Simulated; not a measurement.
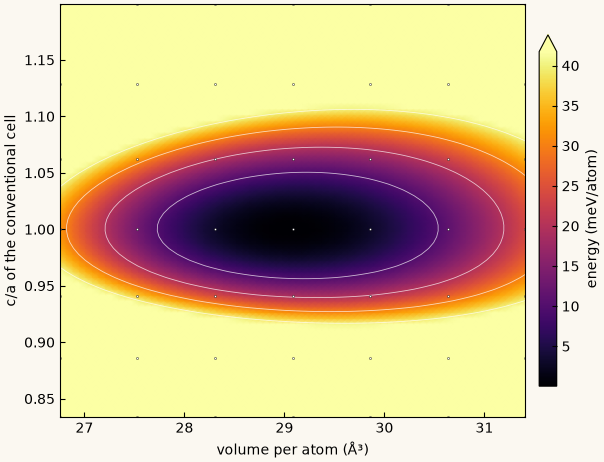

InSb (Fm-3m, No. 225; 2 atoms in the cell). The energy is mapped over volume and the cell's shape. First axis: volume per atom. Second axis: c/a of the conventional cell. Nothing is relaxed (symmetry fixes all fractional coordinates). Grid: 7 × 7 points. Points are written as (first, second). All energies are given in meV/atom relative to the lowest grid point. Computed with DFT PBE, scalar-relativistic, plane waves, PAW. Settings: cutoff 420 eV, k-mesh 14×14×14, gaussian smearing 0.15 eV, no spin polarisation.

In the figure: a smooth colour map with a few white contour lines, dots at the grid points, one colour for all values above the top of the scale. Between grid points the surface is interpolated.

### Where is the minimum, and how stiff is the well along each coordinate?

The interpolated minimum is at volume per atom ≈ 29.08 Å³, c/a of the conventional cell ≈ 1.000. The curvatures there are about 0.02 eV/(Å³)² and 18 eV, with a cross term of about 0 eV/Å³ (per cell of 2 atoms). Round the minimum the two coordinates are nearly uncoupled.

PAW datasets: the set soft_1.

Cost: the run behind this (2 atoms in its input) took 19 min on one thread of Arm Neoverse N1. The command was `dft run input.yaml --threads 1 --pin off --max-ram 2048MiB --backend cpu --events-out ev --progress --plain --runs-dir out`. The host was shared, and the program was a development build.
